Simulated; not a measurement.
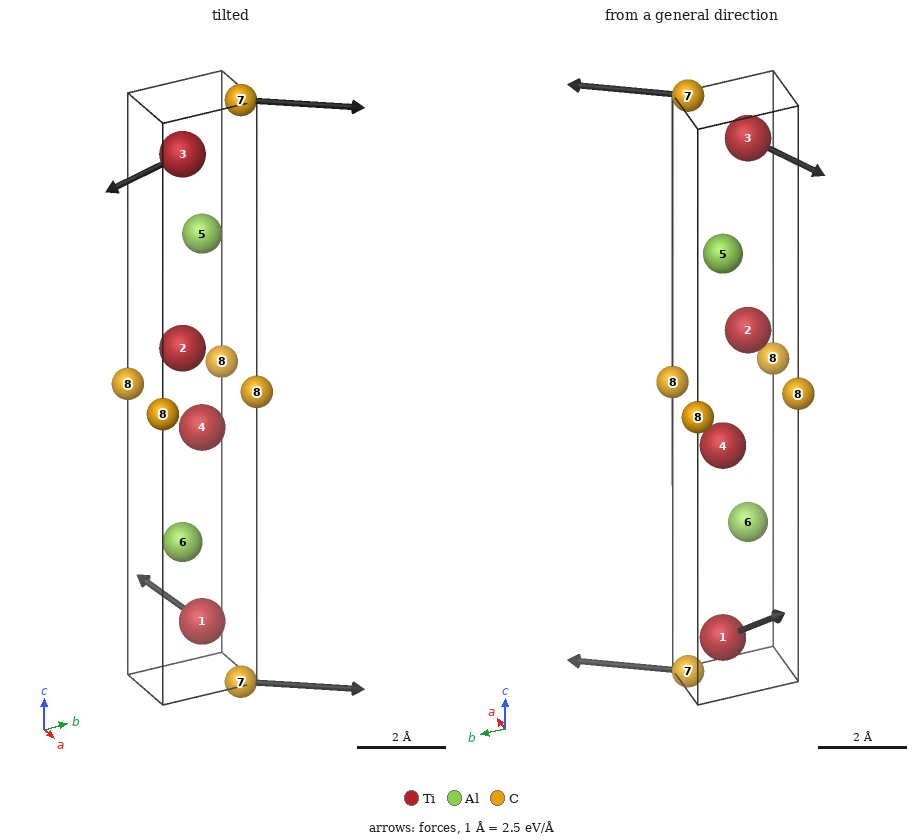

The crystal in a spheres-only representation, seen slightly off an axis and from a general direction. Lines trace the edges of the simulation cell. The arrows are the computed forces on the atoms.

System: Ti2AlC. Computed with an electronic-structure code, DFT PBEsol, scalar-relativistic, plane waves, PAW. Settings: a kinetic-energy cutoff of 420 eV, an 18×18×4 grid in reciprocal space, Gaussian smearing of 0.15 eV, no spin polarisation.

### Judging by the arrows, is the geometry relaxed?

No. The atoms still feel forces of up to about 6.5 eV/Å, far above a usual threshold of 0.01 to 0.03 eV/Å.

### Name the atom under the greatest force.

C7, about 6.5 eV/Å.

Starting structure: a structure listed in the Materials Project. The cell was then strained or its atoms displaced on purpose. A calculation with the program used it as input.

Time and hardware: the PBEsol single point behind this (8 atoms in its input) took 27 s on 2 threads of AMD EPYC 9R45 (Zen 5), with a peak memory of 1.3 GiB. The host was shared, and the program was a development build.
